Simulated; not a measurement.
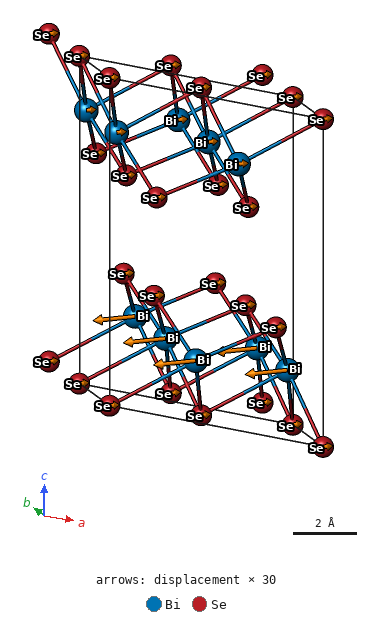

This is a relaxation of a crystal of Bi2Se3 (set up in P1). The starting structure is drawn; orange arrows show the displacements, 30 times their true length.

A ball-and-stick model of the larger cell on standard axes (2 times the calculation's cell), repeated 1 × 2 × 1 with one cell outlined, seen slightly off an axis.

Level of theory: DFT PBE, scalar-relativistic, plane waves, PAW. Set-up: plane-wave cutoff 420 eV; k-point mesh 6 × 6 × 6; occupations gaussian; smearing width 0.05 eV; no spin polarisation; cell and atoms relaxed; force threshold 0.01 eV/Å; at most 80 steps.

> What happened in the run?

A Bi atom moves most: 0.047 Å roughly along [−3 0 −1]. By element the largest moves are Bi 0.047 Å, Se 0.013 Å. The cell doesn't change. Near-neighbour distances that change, for instance: Bi–Se 2.823 → 2.880 Å, Bi–Se 3.161 → 3.106 Å, Bi–Se 2.898 → 2.881 Å, Bi–Se 3.092 → 3.105 Å. Within 0.06 Å the space group is C2/m at the start and R-3m at the end; at a tighter tolerance it can be lower. After 4 accepted moves (5 points after the start) the energy has fallen by 1.1 meV per atom. Largest force component: 0.16 eV/Å at the start, 0.0012 eV/Å at the end. The pressure goes from 0.07 to 0.00 GPa. At 1 point the geometry stayed and the basis and grid were re-selected for the new cell (energy shift of less than 0.05 meV per atom at most each time). The run took 2.4 min on 2 threads of Intel(R) Xeon(R) Platinum 8488C (Sapphire Rapids) (shared host), peak memory 0.9 GiB.
